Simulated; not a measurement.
Al₂O₃: single-point calculation

Al₂O₃ (C2, 5 atoms in the cell), computed with DFT, LDA, plane waves, PAW, spin-polarised.

The structure derives from a Materials Project entry. Some settings of this run were made unusual or wrong on purpose.

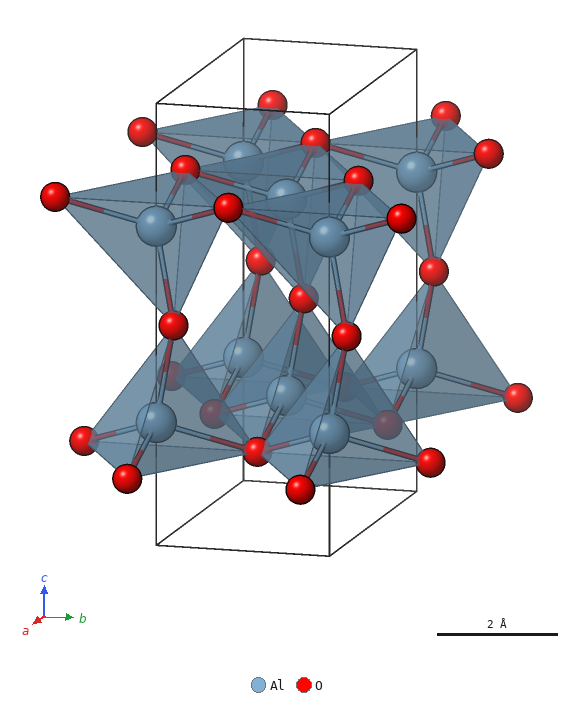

Figure 1. The input geometry (polyhedral view of the cell 2 times as large as that of the calculation, set on its symmetry axes, seen slightly off an axis; polyhedra are completed across the faces of the cell).

**The input**
```yaml
crystal:
  lattice:
    - [3.017482544, 0.0, 0.0]
    - [-1.508741272, 2.6132165386, 0.0]
    - [0.0, 0.0, 7.5746360022]
  atoms:
    - { symbol: Al, position: [0.0, 0.0, 0.277951] }
    - { symbol: Al, position: [0.0, 0.0, 0.722049] }
    - { symbol: O, position: [0.3333333333, 0.6666666667, 0.199454] }
    - { symbol: O, position: [0.6666666667, 0.3333333333, 0.800546] }
    - { symbol: O, position: [-0.0994206249, 0.0, 0.5] }
basis:
  ecutwfc: 420
kpoints:
  mp_grid: { grid: [12, 12, 4] }
hamiltonian:
  xc: lda
scf:
  occupations: { method: gaussian, width: 0.05 }
  max_iter: 100
output:
  forces: true
  eigenvalues: true
  stress: true
magnetization:
  spin_polarized: true
  initial_magnetization: 1
```

Run as:
```bash
dft run input.yaml --threads 1 --pin off --max-ram 2560MiB --backend cpu --events-out ev --progress --plain --runs-dir out
```

**What the program printed**
```
Engine: dft, x86_64-unknown-linux-gnu
Pseudopotentials: kind: paw
Pseudopotential: Al, paw, valence charge 3, recommended cutoff 420 eV (normal), Al.paw
Pseudopotential: O, paw, valence charge 6, recommended cutoff 420 eV (normal), O.paw
Functional definition: SPW92
  exchange = slater_x
  correlation = pw_c
Crystal: 5 atoms, lattice volume = 59.729 Å³
Basis set: ecut = 420 eV, 1165 PW (Γ)
Bands: 18, of which v1, the nominal top of the filled ones, is band 12 counted from 1 (11 counted from 0)
Symmetry: 2 space group operations
Space group: C2 (ITA 5), of the structure as read, at distance tolerance 3.9e-5 Å
Magnetic group: BNS 5.13 (UNI 20), of the structure as read, at distance tolerance 3.9e-5 Å
k-points: 164 of 576 (time reversal used)
Non-local potential: Al, projectors of the file, l = 0: 2, l = 1: 2, l = 2: 1
Non-local potential: O, projectors of the file, l = 0: 2, l = 1: 2, l = 2: 1
PAW form: soft (Blöchl's): semilocal exchange-correlation on the pseudo side does not see the compensation charge
PAW frozen core: Al, regenerated for the run's functional, and the local potential with it (the file was generated under x = pbe(κ = 0.804, μ = 0.2195149727645171), c = pbe(β = 0.06672455060314922))
PAW frozen core: O, regenerated for the run's functional, and the local potential with it (the file was generated under x = pbe(κ = 0.804, μ = 0.2195149727645171), c = pbe(β = 0.06672455060314922))
PAW one-centre angular grid: Al, 110 points (default); XC on 64 Gauss nodes
PAW one-centre angular grid: O, 110 points (default); XC on 64 Gauss nodes
Initial density: superposition of atomic densities (chi_scale 0.1, normalization cell, long waves kept (reshape's long-wave potential 0.02 eV rms))
Starting moments: Σ|m| = 1 μB on 5 of 5 sites
Initial wavefunctions: pseudopotential atomic-orbital guess
Functional: x = slater, c = lda
SCF iter   1: F=—  HF=-2697.174656 eV  |F-HF|=—  |Δ(HF+E_count)|=         —  Δρ=5.24e-2 (↑4.98e-2 ↓5.24e-2)  dr2=5.77e0  dr2_m=1.48e-1  M=1.000 μB ∫|m|=1.000 μB  β_m=1.00  ethr=3.10e-3  ⟨swp⟩=6.0  Hψ=33134  notcnv=0
preconditioner: auto → none  [metal: Δε(μ)=0.003 eV  Ē_g=12.975 eV  σ=0.050 eV  W_gap=0.03  n_scr=4 (ndim 8)  ℏωp=20.4 eV  f_vac=0.000  D(μ)=4.45/eV (n_scr^D=50)  sad-step TF]
SCF iter   2: F=—  HF=-2699.161086 eV  |F-HF|=—  |Δ(HF+E_count)|=         —  Δρ=5.03e-2 (↑2.68e-2 ↓5.03e-2)  dr2=3.82e0  dr2_m=2.45e-1  M=0.000 μB ∫|m|=0.091 μB  β_m=0.30  ethr=3.10e-3  ⟨swp⟩=2.1  Hψ=13365  notcnv=0  defer=438
Mixer restart at iter 2: flushing history
SCF iter   3: F=—  HF=-2698.136193 eV  |F-HF|=—  |Δ(HF+E_count)|=    1.02e0  Δρ=2.53e-2 (↑2.53e-2 ↓2.05e-2)  dr2=4.91e-1  dr2_m=1.28e-1  M=0.000 μB ∫|m|=0.073 μB  β_m=0.30  ethr=3.10e-3  ⟨swp⟩=3.3  Hψ=11453  notcnv=0  defer=438
SCF iter   4: F=—  HF=-2698.046151 eV  |F-HF|=—  |Δ(HF+E_count)|=   9.00e-2  Δρ=1.84e-2 (↑1.84e-2 ↓1.28e-2)  dr2=1.42e-1  dr2_m=6.72e-2  M=0.000 μB ∫|m|=0.057 μB  β_m=0.30  ethr=2.04e-3  ⟨swp⟩=1.6  Hψ=8894  notcnv=0  defer=507
SCF iter   5: F=—  HF=-2698.019774 eV  |F-HF|=—  |Δ(HF+E_count)|=   2.64e-2  Δρ=9.16e-3 (↑9.16e-3 ↓7.98e-3)  dr2=1.11e-2  dr2_m=3.54e-2  M=0.000 μB ∫|m|=0.044 μB  β_m=0.30  ethr=5.92e-4  ⟨swp⟩=2.5  Hψ=8306  notcnv=0  defer=569
SCF iter   6: F=—  HF=-2698.025027 eV  |F-HF|=—  |Δ(HF+E_count)|=   5.25e-3  Δρ=6.07e-3 (↑5.76e-3 ↓6.07e-3)  dr2=5.58e-4  dr2_m=1.89e-2  M=0.000 μB ∫|m|=0.034 μB  β_m=0.30  ethr=4.62e-5  ⟨swp⟩=2.0  Hψ=7860  notcnv=0  defer=569
SCF iter   7: F=—  HF=-2698.028802 eV  |F-HF|=—  |Δ(HF+E_count)|=   3.77e-3  Δρ=4.38e-3 (↑4.29e-3 ↓4.38e-3)  dr2=5.31e-5  dr2_m=1.03e-2  M=0.000 μB ∫|m|=0.026 μB  β_m=0.30  ethr=2.33e-6  ⟨swp⟩=2.0  Hψ=8584  notcnv=0  defer=569
Mixer restart at iter 7: flushing history
spin-set hold released at iteration 7 (site moments contracting): the magnetisation degrees of freedom join the quasi-Newton model from the next iteration; the mixer history was flushed
SCF iter   8: F=—  HF=-2698.030844 eV  |F-HF|=—  |Δ(HF+E_count)|=   2.04e-3  Δρ=3.23e-3 (↑3.17e-3 ↓3.23e-3)  dr2=2.21e-5  dr2_m=5.60e-3  M=0.000 μB ∫|m|=0.020 μB  β_m=0.65  ethr=2.21e-7  ⟨swp⟩=2.0  Hψ=9071  notcnv=0  defer=569
SCF iter   9: F=—  HF=-2698.033172 eV  |F-HF|=—  |Δ(HF+E_count)|=   2.33e-3  Δρ=1.62e-4 (↑1.46e-4 ↓1.62e-4)  dr2=1.09e-5  dr2_m=1.07e-5  M=0.000 μB ∫|m|=0.002 μB  β_m=0.75  ethr=9.19e-8  ⟨swp⟩=3.0  Hψ=12783  notcnv=0  defer=569
SCF iter  10: F=—  HF=-2698.033189 eV  |F-HF|=—  |Δ(HF+E_count)|=   1.71e-5  Δρ=1.42e-4 (↑1.42e-4 ↓1.03e-4)  dr2=3.01e-5  dr2_m=1.55e-6  M=0.000 μB ∫|m|=0.001 μB  β_m=0.61  ethr=4.55e-8  ⟨swp⟩=2.0  Hψ=10987  notcnv=0  defer=569
SCF iter  11: F=—  HF=-2698.033183 eV  |F-HF|=—  |Δ(HF+E_count)|=   6.54e-6  Δρ=6.13e-5 (↑2.79e-5 ↓6.13e-5)  dr2=2.11e-6  dr2_m=7.24e-7  M=0.000 μB ∫|m|=0.001 μB  β_m=0.63  ethr=4.55e-8  ⟨swp⟩=2.0  Hψ=9355  notcnv=0  defer=569
SCF iter  12: F=—  HF=-2698.033183 eV  |F-HF|=—  |Δ(HF+E_count)|=   6.81e-7  Δρ=2.76e-5 (↑2.76e-5 ↓1.61e-5)  dr2=7.68e-7  dr2_m=5.57e-8  M=0.000 μB ∫|m|=0.000 μB  β_m=0.50  ethr=8.81e-9  ⟨swp⟩=1.9  Hψ=8363  notcnv=0  defer=568
SCF iter  13: F=—  HF=-2698.033183 eV  |F-HF|=—  |Δ(HF+E_count)|=   1.49e-7  Δρ=3.51e-6 (↑3.51e-6 ↓2.90e-6)  dr2=1.74e-9  dr2_m=5.46e-9  M=0.000 μB ∫|m|=0.000 μB  β_m=0.56  ethr=4.17e-10  ⟨swp⟩=8.6  Hψ=30679  notcnv=0
SCF iter  14: F=—  HF=-2698.033183 eV  |F-HF|=—  |Δ(HF+E_count)|=   3.31e-9  Δρ=1.43e-6 (↑1.43e-6 ↓1.27e-6)  dr2=2.49e-10  dr2_m=9.60e-10  M=0.000 μB ∫|m|=0.000 μB  β_m=0.65  ethr=7.27e-12  ⟨swp⟩=3.0  Hψ=13449  notcnv=0
SCF iter  15: F=-2698.033183 eV  HF=-2698.033183 eV  |F-HF|=4.09e-12  |Δ(HF+E_count)|=  6.51e-10  Δρ=1.31e-7 (↑1.07e-7 ↓1.31e-7)  dr2=1.99e-12  dr2_m=7.01e-12  M=0.000 μB ∫|m|=0.000 μB  ethr=1.04e-12  ⟨swp⟩=2.0  Hψ=11152  notcnv=0
SCF 1 converged in 15 iterations: F = -2698.033183 eV  dr2 = 1.99e-12
  greatest PAW one-centre occupation: 0.856 electrons in one spin orbital (limit 2), on the O atom at site 4 (counted from 0), in its partial waves of l = 0
```

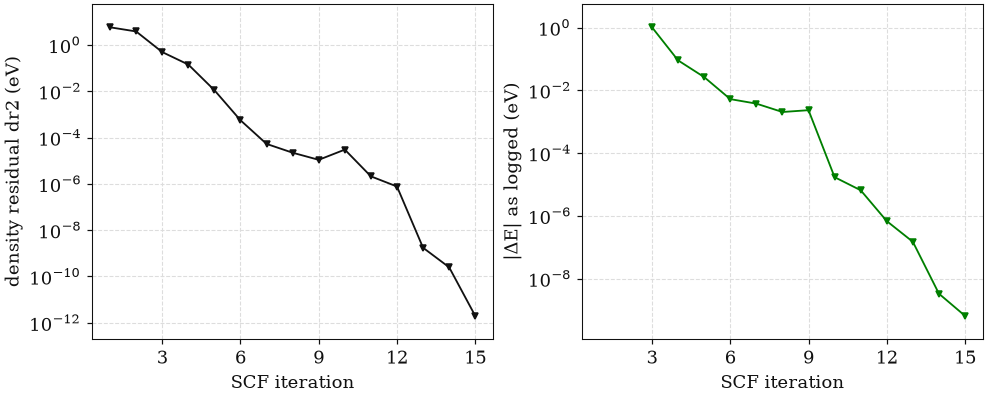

Figure 2. Convergence of the self-consistent field: density residual dr2 and size of the energy change against the SCF iteration. The residual comes down, with one marked jump up, by a factor of about 3, at step 10.

```
WARN: the starting moments were not kept: the SCF closed with an absolute magnetisation of 1.0e-6 μB, where they sum to 1 μB in size (5 sites). That is at most 0.1 of that sum. Measured as dr2_m measures the in/out step, that magnetisation stands 2.0e-13 eV from none, at or under the dr2_threshold of 1.0e-7 eV: it is no larger than a step whose dr2_m would equal this threshold. The system may hold no moment; this SCF shows only that its start led to no more than that. To try another start: raise the starting moments (crystal.atoms[].spin, magnetization.per_species, magnetization.initial_magnetization, or on a non-collinear deck that types none of these the spinor_matrix: blocks that start its atoms; where the total moment is fixed, keep their sum and leave initial_magnetization as it is; typed ones take the place of any that the run laid by itself, positive ones on a crystal's lanthanoids without a Hubbard term where scf.initial_density.shell_occupations: [] is typed) or, if the notice of its spin-set hold's release reads "site moments contracting" or "site moments show no strong build", lengthen the hold (scf.mixing.spin_hold: { on: { confirm: 4 } }). Each may lead to a state that holds a moment. A second SCF, from the converged charge density, with the starting moments and any scf.initial_density.shell_occupations laid on it anew, would have followed, and was not run: the deck does not ask for one (magnetization.retry_lost_moments is false, the default). To let it run, set magnetization.retry_lost_moments: true and run the deck again, where that key's refused combinations let it; where memory then withholds it, that run's warning says so.
SCF converged after 15 iterations
Magnetization: 0.0000 μB (12.0000 up, 12.0000 down)
Absolute magnetization: 0.0000 μB (∫|ρ↑−ρ↓|, with the PAW one-centre terms)
Spin contamination: 0.0000 ħ² per cell (⟨S²⟩ above its minimum at these occupations)
Per-site moments (μB) at R_I (Å): [(-8.398528775251853e-9, 0.7047503455488695), (-8.398528756610901e-9, 0.7047503455488695), (1.0434096611873577e-7, 0.7593361712918855), (1.0434096614271788e-7, 0.7593361712918855), (-3.2921795686186155e-8, 0.7047503455488695)]
Free energy (F): -2698.033183 eV
Harris-Foulkes:  -2698.033183 eV  (|F-HF|=4.09e-12)
Internal energy: -2698.033183 eV  (E = F + TS)
E sigma→0 (E₀):  -2698.033183 eV
Fermi energy:    5.761454 eV
--- Per-component energies (eV) ---
  E_band       = -64.052173
  E_kinetic    = 576.736476
  E_local      = -1323.253232  (includes V_loc(G=0)·N_el)
  E_nonlocal   = 170.220758
  E_hartree    = 486.108864
  E_xc         = -297.336127
  E_vxc        = -339.791910  (∫ρ·V_xc dr)
  E_paw        = -1329.660385  (= ΣΔE_a)
  E_vpaw       = -120.189615  (= ΣTr[D̂ρ^β])
  E_aug_tail   = 0.007613  (compensation charges beyond the density's cutoff)
  E_ewald      = -981.259348
  E_core_change = 0.402198  (= ΣΔE_core)
  E_smearing   = -0.000000  (= −TS)
  E_closure    = 0.000000  (closes the sum)
  Σ components = -2698.033183   (vs F -2698.033183, Δ=0.00e0)
--- Forces (eV/Å), atoms counted from 1 ---
  atom   1  Al    -0.07055495     0.00228808     0.73604306
  atom   2  Al    -0.07055495    -0.00228808    -0.73604306
  atom   3  O     -0.15058485    -0.06454534     0.38996970
  atom   4  O     -0.15058485     0.06454534    -0.38996970
  atom   5  O      0.44227954     0.00000000    -0.00000000
  max |Σ_I F_I| component: 5.81e-8 eV/Å
--- Stress (GPa, compression-positive) ---
       -9.296938       0.000000       0.000000
        0.000000      -8.437739       0.768346
        0.000000       0.768345     -12.078404
  P = ⅓ Tr σ = -9.9377 GPa (-99.377 kbar)
--- Band table (eV; the first three rows and the last of 328) ---
  k-point 0 ↑: bands = ["-14.6780", "-14.4713", "-11.8526", "-1.1789", "0.1252", "0.9199", "0.9217", "0.9460", "0.9479", "2.4190", "4.6665", "4.7313", "6.7901", "8.8105", "11.6809", "14.7774", "14.8508", "16.4484"]
  k-point 1 ↑: bands = ["-14.6502", "-14.5030", "-11.8465", "-1.3262", "0.4867", "0.9203", "0.9218", "0.9463", "0.9490", "2.1133", "4.6665", "4.7311", "7.1042", "8.4957", "11.9666", "13.7671", "15.8656", "16.3869"]
  k-point 2 ↑: bands = ["-14.5922", "-14.5651", "-11.8404", "-1.4401", "0.9155", "0.9213", "0.9391", "0.9457", "1.0100", "1.6346", "4.6663", "4.7308", "7.7654", "7.8375", "12.4141", "13.1077", "16.2331", "16.3420"]
  k-point 163 ↓: bands = ["-13.6951", "-13.6871", "-11.3874", "-2.1641", "-1.7725", "-0.7098", "-0.5498", "0.5279", "1.0303", "1.8308", "3.0550", "3.6444", "10.7089", "11.2852", "11.5134", "13.6571", "14.8411", "14.9320"]
```

**Outcome**

```csv
quantity,value
outcome,converged
space group (tolerance 0.01 Å),C2 (5)
electrons treated,24
free energy,−2698.0332 eV
Fermi energy,5.761 eV
gap on the k-point mesh,2.06 eV
net moment of the cell,0.00 μB
integrated absolute moment,0.00 μB
pressure,−9.94 GPa
largest force (length of the vector),0.739 eV/Å
hardware,"1 thread of Intel Xeon @ 2.50GHz (Skylake/Cascade Lake), 189 GiB of memory available, shared host"
wall time,75 s
peak memory,0.6 GiB
```

This input holds a deliberate fault: a spin that needn't suit the system (`magnetization`). It hardly changed the energy here: the run converged to that of the sound run within 1 meV per atom. The program warns: starting moments were lost or changed.
